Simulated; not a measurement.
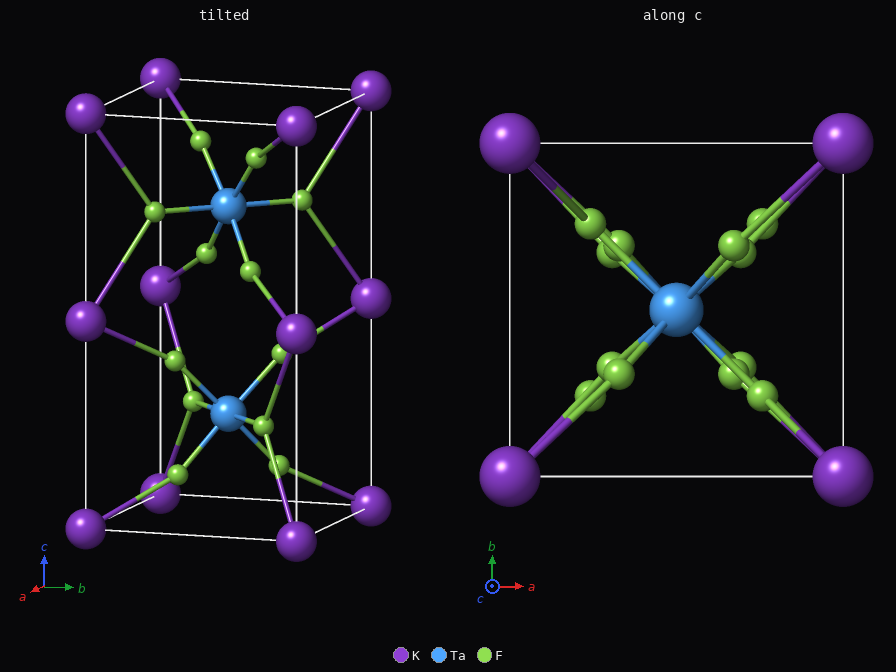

Drawn in the ball-and-stick manner and seen slightly off an axis and along the c axis. The frame is the conventional unit cell; atoms at its boundary are shown with their periodic copies.

Caption:

- The solid is KTaF₆.
- Space group: P-4c2 (No. 116). Lattice: primitive tetragonal.
- The cell has 16 atoms, namely 2 K, 2 Ta, 12 F.
- Each K has eight F. The coordination shell of Ta holds six F in an octahedral arrangement. F takes two kinds of site: 4e with two K and one Ta in a distorted trigonal planar arrangement; 8j with one K and one Ta.
- With all bonds counted the structure is a three-dimensional framework. Leaving out the bonds to K, what remains is separate TaF6 groups.

The structure comes from a structure listed in the Materials Project. Earlier steps of the study may have refined or changed the cell and positions. The program was used for an electronic-structure calculation on it.

Time and hardware: the run behind this (16 atoms in its input) took 42 s on one thread of Intel Xeon Platinum 8375C (Ice Lake). The host was shared with other jobs. The program was a development build.
